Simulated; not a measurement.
# A series of single points on NiO2

System: NiO2 (P-3m1, 3 atoms in the cell).
Method: Kohn-Sham DFT of a periodic cell, PBEsol, all-electron LAPW, scalar-relativistic, spin-polarised.

The 5 runs differ only in the geometry, by a strain of the cell at fixed fractional positions. Against run 3, the strain is εzz = η. The structure derives from a Materials Project entry.

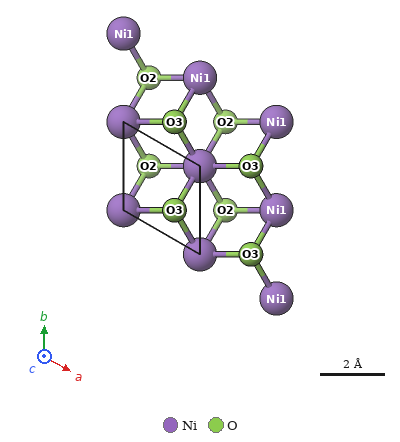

Figure 1. The structure of run 3 (ball-and-stick view of the cell of the calculation, repeated 2 × 2 × 1, along the c axis; atoms are numbered from 1 in the order of the input). An atom can appear more than once, as a periodic image.

## Input of run 3
```yaml
crystal:
  lattice:
    - [2.798781865, 0.0, 0.0]
    - [-1.3993909325, 2.4238161948, 0.0]
    - [0.0, 0.0, 4.618273]
  atoms:
    - { symbol: Ni, position: [0.0, 0.0, 0.5], spin: 1.0 }
    - { symbol: O, position: [0.3333333333, 0.6666666667, 0.293961] }
    - { symbol: O, position: [0.6666666667, 0.3333333333, 0.706039] }
kpoints:
  mp_grid: { grid: [11, 11, 6] }
  band_path:
    path:
      - [0.0, 0.0, 0.0]
      - [0.5, 0.0, 0.0]
      - [0.3333333333, 0.3333333333, 0.0]
      - [0.0, 0.0, 0.0]
      - [0.0, 0.0, 0.5]
      - [0.5, 0.0, 0.5]
      - [0.3333333333, 0.3333333333, 0.5]
      - [0.0, 0.0, 0.5]
    npoints: 12
scf:
  occupations: { method: fermi_dirac, width: 0.05 }
hamiltonian:
  xc: pbesol
  pseudopotentials: { kind: all_electron, lapw: { basis_error: 0.002 } }
magnetization:
  spin_polarized: true
output:
  forces: true
  stress: true
  eigenvalues: true
```

Command:
```bash
dft run input.yaml --threads 4 --pin off --max-ram 12288MiB --backend cpu --events-out ev --progress --plain --runs-dir out
```

Run 2 differs from it as follows:
```diff
-    - [0.0, 0.0, 4.618273]
+    - [0.0, 0.0, 4.52590754]
```

## Results, with one run withheld

| run | strain parameter η (%) | free energy per atom, from the lowest run given (meV) | pressure (GPa) | gap on the mesh (eV) |
| --- | --- | --- | --- | --- |
| 1 | −4.0000 | 0.00 | 1.12 | 0.85 |
| 2 | −2.0000 | ? | ? | ? |
| 3 | 0.0000 | 1.46 | −4.57 | 0.90 |
| 4 | 2.0000 | 9.13 | −7.05 | 0.92 |
| 5 | 4.0000 | 21.12 | −9.31 | 0.94 |

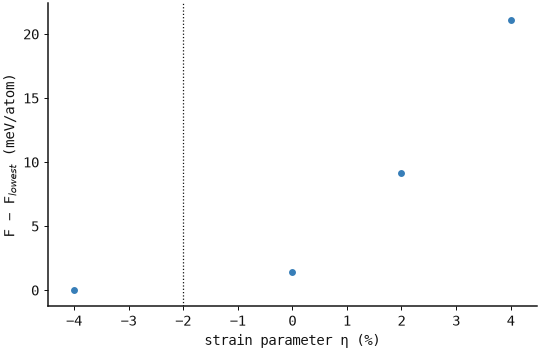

Figure 2. Free energy per atom of the runs given; the dotted line marks run 2.

Fit the runs given and predict run 2.

A quadratic polynomial in the coordinate, fitted to the 4 runs given, misses them by at most 0.07 meV per atom. With x = η − 0.5000, it reads F = 2.9738 + 3.2103 x + 0.56614 x² (meV per atom). At run 2 it gives −1.51 meV per atom, and the run itself gives −1.65. The fit has its minimum at η = −2.3353 %. The gap on the mesh goes, without turning, from 0.85 eV in run 1 to 0.94 eV in run 5; run 2 has 0.88 eV. These are gaps of this functional on this mesh, which can miss the band edges; they aren't the measured gap.

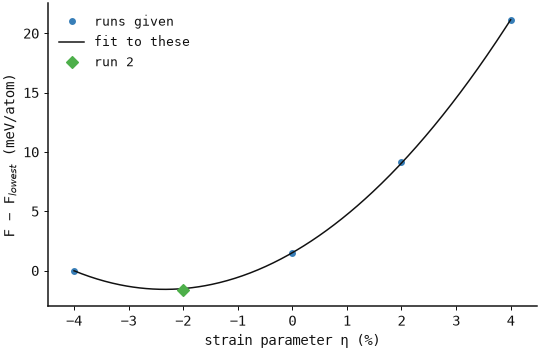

Figure 3. The fit and the withheld run.

## Output, shortened to warnings, some set-up lines, iterations and results (run 2)
```
WARN: the starting moments were not kept: the SCF closed with an absolute magnetisation of 2.9e-7 μB, where they sum to 1 μB in size (1 site). That is at most 0.1 of that sum. Measured as dr2_m measures the in/out step, that magnetisation stands 1.0e-14 eV from none, at or under the dr2_threshold of 1.0e-7 eV: it is no larger than a step whose dr2_m would equal this threshold. The system may hold …
Basis set: ecut = 444.6869181976473 eV, 663 PW (Γ), exchange–correlation at level 2
Symmetry: 12 space group operations
k-points: 84 of 726
Initial density: superposition of atomic densities (chi_scale 0.1, normalization cell, long waves kept (reshape's long-wave potential 0.20 eV rms))
[...]
SCF iter   1: F=—  HF=-45428.927749 eV  |F-HF|=—  |Δ(HF+E_count)|=         —  Δρ=6.11e-2 (↑6.11e-2 ↓4.16e-2)  dr2=1.61e0  dr2_m=3.67e-1  M=0.000 μB ∫|m|=0.119 μB  β_m=0.30  …
SCF iter   2: F=—  HF=-45428.892026 eV  |F-HF|=—  |Δ(HF+E_count)|=   3.57e-2  Δρ=3.39e-2 (↑2.06e-2 ↓3.39e-2)  dr2=2.00e-1  dr2_m=1.85e-1  M=0.000 μB ∫|m|=0.098 μB  β_m=0.38  …
SCF iter   3: F=—  HF=-45428.846056 eV  |F-HF|=—  |Δ(HF+E_count)|=         —  Δρ=2.09e-2 (↑2.09e-2 ↓1.65e-2)  dr2=7.13e-2  dr2_m=7.99e-2  M=0.000 μB ∫|m|=0.052 μB  β_m=1.00  …
SCF iter   4: F=—  HF=-45429.014039 eV  |F-HF|=—  |Δ(HF+E_count)|=   1.68e-1  Δρ=1.35e-2 (↑1.20e-2 ↓1.35e-2)  dr2=2.31e-1  dr2_m=1.84e-4  M=0.000 μB ∫|m|=0.018 μB  β_m=0.38  …
SCF iter   5: F=—  HF=-45428.935999 eV  |F-HF|=—  |Δ(HF+E_count)|=   7.80e-2  Δρ=1.39e-2 (↑1.39e-2 ↓1.27e-2)  dr2=2.75e-1  dr2_m=1.11e-4  M=0.000 μB ∫|m|=0.013 μB  β_m=0.29  …
[... 5 lines ...]
SCF iter  11: F=—  HF=-45428.893735 eV  |F-HF|=—  |Δ(HF+E_count)|=   6.17e-8  Δρ=4.67e-6 (↑4.03e-6 ↓4.67e-6)  dr2=1.13e-8  dr2_m=2.51e-9  M=-0.000 μB ∫|m|=0.000 μB  β_m=0.72  …
SCF iter  12: F=—  HF=-45428.893735 eV  |F-HF|=—  |Δ(HF+E_count)|=   2.94e-8  Δρ=2.36e-6 (↑1.02e-6 ↓2.36e-6)  dr2=4.35e-9  dr2_m=2.16e-10  M=-0.000 μB ∫|m|=0.000 μB  β_m=0.78 …
SCF iter  13: F=—  HF=-45428.893735 eV  |F-HF|=—  |Δ(HF+E_count)|=   4.79e-9  Δρ=1.28e-7 (↑9.79e-8 ↓1.28e-7)  dr2=3.15e-12  dr2_m=2.15e-12  M=-0.000 μB ∫|m|=0.000 μB  …
SCF iter  14: F=-45428.893735 eV  HF=-45428.893735 eV  |F-HF|=2.18e-11  |Δ(HF+E_count)|=  1.60e-10  Δρ=2.23e-8 (↑1.19e-8 ↓2.23e-8)  dr2=1.43e-13  dr2_m=3.15e-14  M=-0.000 μB …
SCF 1 converged in 14 iterations: F = -45428.893735 eV  dr2 = 1.43e-13
WARN: the starting moments were not kept: the SCF closed with an absolute magnetisation of 2.9e-7 μB, where they sum to 1 μB in size (1 site). That is at most 0.1 of that sum. Measured as dr2_m measures the in/out step, that magnetisation stands 1.0e-14 eV from none, at or under the dr2_threshold …
NSCF: frozen V_eff on 85 k-points
SCF converged after 14 iterations
Magnetization: -0.0000 μB (17.0000 up, 17.0000 down)
Absolute magnetization: 0.0000 μB (∫|ρ↑−ρ↓|)
Spin contamination: 0.0000 ħ² per cell (⟨S²⟩ above its minimum at these occupations)
Per-site moments (μB) at R_I (Å): [(7.710368166158332e-8, 1.0312731983275119), (-5.362964561328454e-8, 0.8343744726280494), (-5.362964561328454e-8, 0.8343744726280494)]
Free energy (F): -45428.893735 eV
Harris-Foulkes:  -45428.893735 eV  (|F-HF|=2.18e-11)
Internal energy: -45428.893728 eV  (E = F + TS)
E sigma→0 (E₀):  -45428.893731 eV
Entropy (-TS):   -0.000007 eV (-0.002 meV/atom)
Fermi energy:    8.119814 eV
--- Per-component energies (eV) ---
  E_band       = -2479.350949
  E_kinetic    = 46077.286054
  E_xc         = -2142.167364
  E_electrostatic = -89364.012417  (all electrons and nuclei)
  E_smearing   = -0.000007  (= −TS)
  E_closure    = 0.000000  (closes the sum)
[...]
```

Warnings of the run: starting moments were lost or changed. Semilocal DFT without U tends to delocalise the d electrons of such compounds and to underestimate the gap.

Time and hardware: 5 timed runs behind this (PBEsol band structure; inputs of 3 atoms) took 24 to 26 s of wall time each (median 25 s), on 4 threads of Intel Xeon Platinum 8259CL (Skylake/Cascade Lake). The hosts were shared, so the times are rough. The program was a development build.
